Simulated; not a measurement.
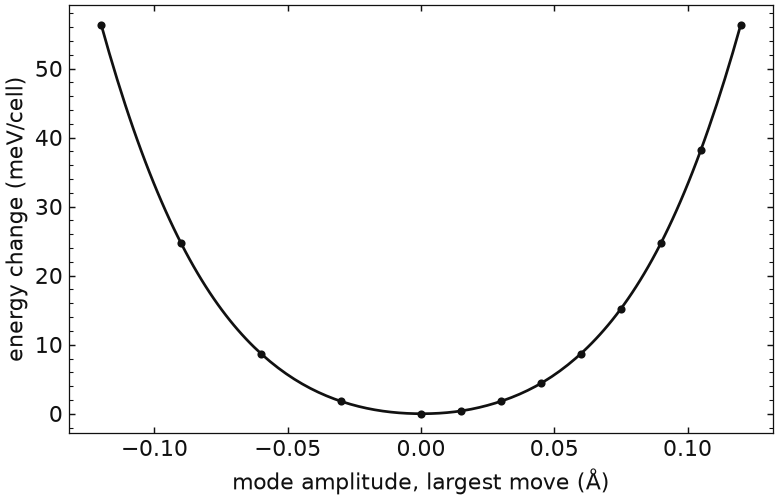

The plot gives the computed energy change against mode amplitude for Ta₂O₅, space group Pmmm (No. 47).

Starting cell:
```
CELL_PARAMETERS angstrom
3.66999 0.00000 0.00000
0.00000 3.85909 0.00000
0.00000 0.00000 6.43348
ATOMIC_POSITIONS crystal
Ta 0.50000 0.00000 0.50000
Ta 0.00000 0.00000 0.00000
O 0.50000 0.50000 0.50000
O 0.00000 0.00000 0.67925
O 0.00000 0.50000 0.00000
O 0.50000 0.00000 0.00000
O 0.00000 0.00000 0.32075
```

Displacement pattern for amplitude 1 (x, y, z for each atom, in the order of the cell):
```json
{"atom": "Ta1", "x": "0.00", "y": "-0.11", "z": "0.00"}
{"atom": "Ta2", "x": "0.00", "y": "-0.10", "z": "0.00"}
{"atom": "O3", "x": "0.00", "y": "1.00", "z": "0.00"}
{"atom": "O4", "x": "0.00", "y": "0.81", "z": "0.00"}
{"atom": "O5", "x": "0.00", "y": "0.07", "z": "0.00"}
{"atom": "O6", "x": "0.00", "y": "-0.34", "z": "0.00"}
{"atom": "O7", "x": "0.00", "y": "0.81", "z": "0.00"}
```

How it was computed, with an electronic-structure code: a normal mode of the cell frozen into a crystal at growing amplitude, by plane-wave density functional theory with PAW datasets, free energies less that of the undisturbed cell, pressure positive in compression; scalar-relativistic. Level: PBEsol, no spin polarisation.

wave cutoff 420 eV; k mesh 10×10×6; occupations Gaussian; smearing width 0.03 eV; k shift (0, 0, 0) (mesh steps); start relaxed.

The points at mode amplitude −0.09, −0.03, 0.06 and 0.12 follow from computed ones by symmetry.

From this curve and the settings, what does the calculation give for the force along the mode, pressure and gap on the k mesh at the same points?

The force along the mode falls from 1.40 eV/Å at mode amplitude −0.120 Å to −1.40 eV/Å at 0.120 Å, and changes sign near 0.000 Å. The pressure goes from 1.596 GPa at mode amplitude −0.120 Å to 1.596 GPa at 0.120 Å, not monotonically, with a low of −0.008 GPa at 0.000 Å. The gap on the k mesh stays open and runs from 0.510 eV at mode amplitude −0.120 Å to 0.510 eV at 0.120 Å, with its least value, 0.319 eV, at 0.000 Å.

```json
{"mode amplitude, largest move (Å)": "-0.120", "force along the mode (eV/Å)": "1.40", "pressure (GPa)": "1.596", "gap on the k mesh (eV)": "0.510"}
{"mode amplitude, largest move (Å)": "-0.090", "force along the mode (eV/Å)": "0.76", "pressure (GPa)": "0.884", "gap on the k mesh (eV)": "0.477"}
{"mode amplitude, largest move (Å)": "-0.060", "force along the mode (eV/Å)": "0.35", "pressure (GPa)": "0.385", "gap on the k mesh (eV)": "0.419"}
{"mode amplitude, largest move (Å)": "-0.030", "force along the mode (eV/Å)": "0.13", "pressure (GPa)": "0.090", "gap on the k mesh (eV)": "0.344"}
{"mode amplitude, largest move (Å)": "0.000", "force along the mode (eV/Å)": "0.00", "pressure (GPa)": "-0.008", "gap on the k mesh (eV)": "0.319"}
{"mode amplitude, largest move (Å)": "0.015", "force along the mode (eV/Å)": "-0.06", "pressure (GPa)": "0.016", "gap on the k mesh (eV)": "0.325"}
{"mode amplitude, largest move (Å)": "0.030", "force along the mode (eV/Å)": "-0.13", "pressure (GPa)": "0.090", "gap on the k mesh (eV)": "0.344"}
{"mode amplitude, largest move (Å)": "0.045", "force along the mode (eV/Å)": "-0.22", "pressure (GPa)": "0.212", "gap on the k mesh (eV)": "0.376"}
{"mode amplitude, largest move (Å)": "0.060", "force along the mode (eV/Å)": "-0.35", "pressure (GPa)": "0.385", "gap on the k mesh (eV)": "0.419"}
{"mode amplitude, largest move (Å)": "0.075", "force along the mode (eV/Å)": "-0.53", "pressure (GPa)": "0.609", "gap on the k mesh (eV)": "0.463"}
{"mode amplitude, largest move (Å)": "0.090", "force along the mode (eV/Å)": "-0.76", "pressure (GPa)": "0.884", "gap on the k mesh (eV)": "0.477"}
{"mode amplitude, largest move (Å)": "0.105", "force along the mode (eV/Å)": "-1.05", "pressure (GPa)": "1.212", "gap on the k mesh (eV)": "0.492"}
{"mode amplitude, largest move (Å)": "0.120", "force along the mode (eV/Å)": "-1.40", "pressure (GPa)": "1.596", "gap on the k mesh (eV)": "0.510"}
```

Run times: 9 of the runs behind this (PBEsol single point; inputs of 7 atoms) needed 6.9 to 37 s of wall time each (median 29 s), on 2 threads of Intel Xeon 6975P-C (Granite Rapids) or Intel Xeon Platinum 8259CL (Skylake/Cascade Lake). Launch command: `dft run input.yaml --threads 2 --pin off --max-ram 5120MiB --backend cpu --events-out ev --progress --plain --runs-dir out`. The hosts were shared, so the times are rough. The program was a development build.
